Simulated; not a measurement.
## Electronic structure of Ta₂C in real space

```cif
data_structure
_symmetry_space_group_name_H-M 'P 1'
_symmetry_Int_Tables_number 1
_cell_length_a 3.0953
_cell_length_b 3.0952
_cell_length_c 4.9218
_cell_angle_alpha 89.999
_cell_angle_beta 90.000
_cell_angle_gamma 120.002
_cell_volume 40.84
loop_
_atom_site_label
_atom_site_type_symbol
_atom_site_fract_x
_atom_site_fract_y
_atom_site_fract_z
_atom_site_occupancy
Ta1 Ta 0.33334 0.66666 0.25274 1
Ta2 Ta 0.66667 0.33334 0.74726 1
C1 C 0.00000 0.00000 0.00000 1
```

Space group P-3m1; changed on purpose from its base cell (all Ta atoms moved 0.3 A in one direction; relaxed back).

Theory: DFT PBEsol, scalar-relativistic, plane waves, PAW.

In a PAW calculation such maps are meaningful between the atoms, not at the nuclei.

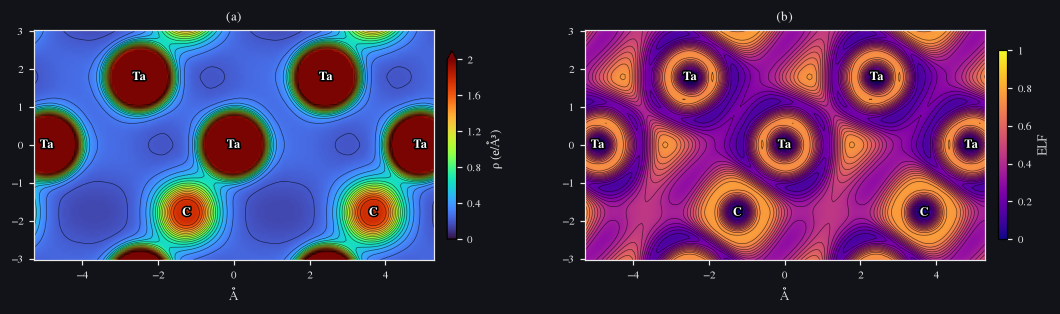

Figure 1. (a) valence charge density (pseudo); (b) electron localisation function on the (110) plane of the conventional cell.

Question: What does the map show?

Answer:
- Atoms in the plane: Ta and C.
- Ta–C (2.18 Å): ρ at the midpoint is about 0.64 e/Å³; the ELF peaks at about 0.75 in the valence shell of C, 0.7 Å from its nucleus, and is about 0.25 at the midpoint.
- Ta–Ta (3.02 Å): ρ is about 0.27 e/Å³ halfway; the ELF is about 0.40 at the midpoint.
- Ta–Ta (3.06 Å): ρ at the midpoint is about 0.27 e/Å³; the ELF is about 0.25 at the midpoint: no shared electron pair shows on this line.
- Between the atoms the lowest density in this plane is 0.15 e/Å³.
- The ELF has a maximum of about 0.75 in the space between the atoms, 1.8 Å from four Ta atoms, on no atom or two-centre bond.
- The features right at Ta lie inside the PAW spheres, where the map follows smoothed inner orbitals and isn't to be read closely.

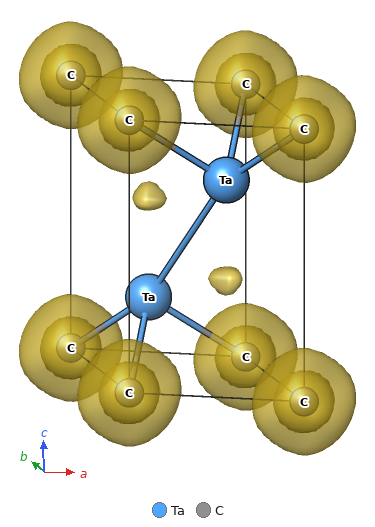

Figure 2. Isosurface of the ELF at 0.7 (yellow), seen slightly off an axis. Core shells and regions of very low density are left out. Sticks mark near contacts.

Question: Describe the localisation domains.

Answer: The surface consists of one region wrapped around C (its valence shell) and two pockets between the atoms, centred on no nucleus (multi-centre or interstitial), counted in one cell of 3 atoms. Any copies at cell faces, edges or corners count once.

Question: Does the calculation make it a metal, or give it a gap?

Answer: It has no gap at the Fermi level in this calculation.

Run time: a run of the PBEsol cell relaxation behind this (3 atoms in its input) needed 6.8 min of wall time on one thread of Arm Neoverse V2, with a peak memory of 0.73 GiB. Launch command: `dft run input.yaml --threads 1 --pin off --max-ram 2560MiB --backend cpu --events-out ev --progress --plain --runs-dir out`. The host was shared, and the program was a development build.
